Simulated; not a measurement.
Consider Bi2Te.

```yaml
crystal:
  lattice:
    - [8.16818, 0.00000, 0.00000]
    - [0.00000, 8.16818, 0.00000]
    - [0.00000, 0.00000, 6.17601]
  atoms:
    - { symbol: Bi, position: [0.50002, 0.25000, 0.12500] }
    - { symbol: Bi, position: [0.00002, 0.75000, 0.62500] }
    - { symbol: Bi, position: [0.99998, 0.25000, 0.62500] }
    - { symbol: Bi, position: [0.49998, 0.75000, 0.12500] }
    - { symbol: Bi, position: [0.75000, 0.99998, 0.37500] }
    - { symbol: Bi, position: [0.25000, 0.49998, 0.87500] }
    - { symbol: Bi, position: [0.25000, 0.00002, 0.37500] }
    - { symbol: Bi, position: [0.75000, 0.50002, 0.87500] }
    - { symbol: Te, position: [0.00000, 0.00000, 0.00000] }
    - { symbol: Te, position: [0.50000, 0.50000, 0.50000] }
    - { symbol: Te, position: [0.00000, 0.50000, 0.25000] }
    - { symbol: Te, position: [0.50000, 0.00000, 0.75000] }
```

Space group I4₁/amd; a structure from a database of computed crystals, not necessarily the ambient phase; changed on purpose from its base cell (volume × 0.97, shape and atoms relaxed).

All numbers below come from DFT r2SCAN, scalar-relativistic, plane waves, PAW.

Q: What will maps of the valence pseudo-density and electron localisation function show?

A: Bi–Te (3.09 Å): ρ at the midpoint is about 0.27 e/Å³; the ELF peaks at about 0.65 in the valence shell of Te, 1.2 Å from its nucleus, and drops to about 0.30 between the two atoms.

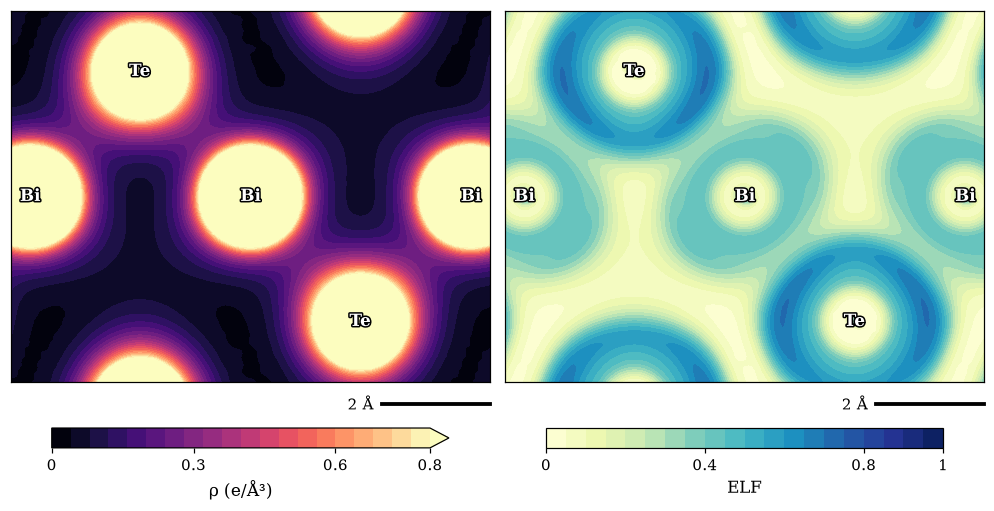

Computed valence pseudo-density and electron localisation function on the (010) plane of the conventional cell, in this order. 

The density is the valence pseudo-density of a PAW calculation; it isn't the true density close to the nuclei.

The r2SCAN fixed-volume relaxation behind this (6 atoms in its input) took 2.6 min on one thread of AMD EPYC 9R45 (Zen 5), with a peak memory of 1.2 GiB. Command: `dft run input.yaml --threads 1 --pin off --max-ram 2560MiB --backend cpu --events-out ev --progress --plain --runs-dir out`. The host was shared with other jobs. The program was a development build.
